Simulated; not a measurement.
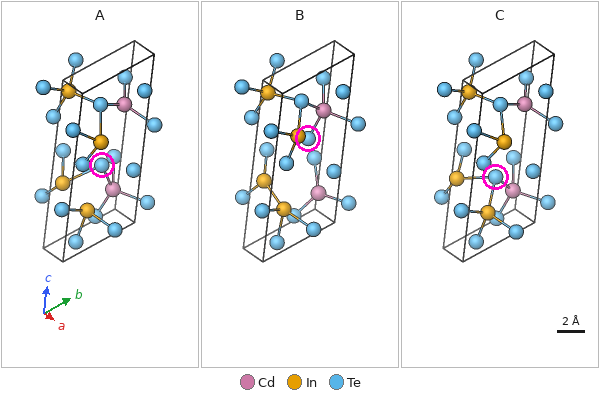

3 geometries from a converged minimum-energy path of a defect cell of composition Cd₂In₄Te₇ with a Te vacancy (13 atoms in the cell), shuffled. Style: ball-and-stick. Shown: the simulation cell (origin moved), slightly off an axis. The moving atom is ringed, with any periodic copies. Bonds to atoms that aren't drawn are left out.

Computed with DFT, PAW plane waves, PBE. Settings: plane-wave cutoff 420 eV; k-point mesh 3 × 3 × 1; Gaussian smearing 0.1 eV; 3 movable images; climbing image; force threshold 0.05 eV/Å; iteration limit 40.

Question: Which frame is the top of the path?

Answer: A. In order along the path, whose images run from 0 to 4: B (image 0, 0.00 eV), A (image 2, +1.62 eV), C (image 3, +0.65 eV). It is a vacancy jump: a nearby atom moves into the empty site and leaves its own site empty. A Te atom travels furthest, 3.76 Å from end to end, roughly along [1 −1 −1], on a path that bends up to 0.44 Å away from the straight line. At the highest image its nearest neighbour (Cd) is 3.03 Å away, against 2.80 Å at the start, and the surrounding atoms stand up to 0.48 Å off the mean of their end positions.

Limits of the set-up: the periodic images lie only 6.2 Å apart, so the values are limited by the cell's size.

Cost: 9.8 min on 4 threads of Arm Neoverse V1, with other jobs on the host, peak memory 2.4 GiB.
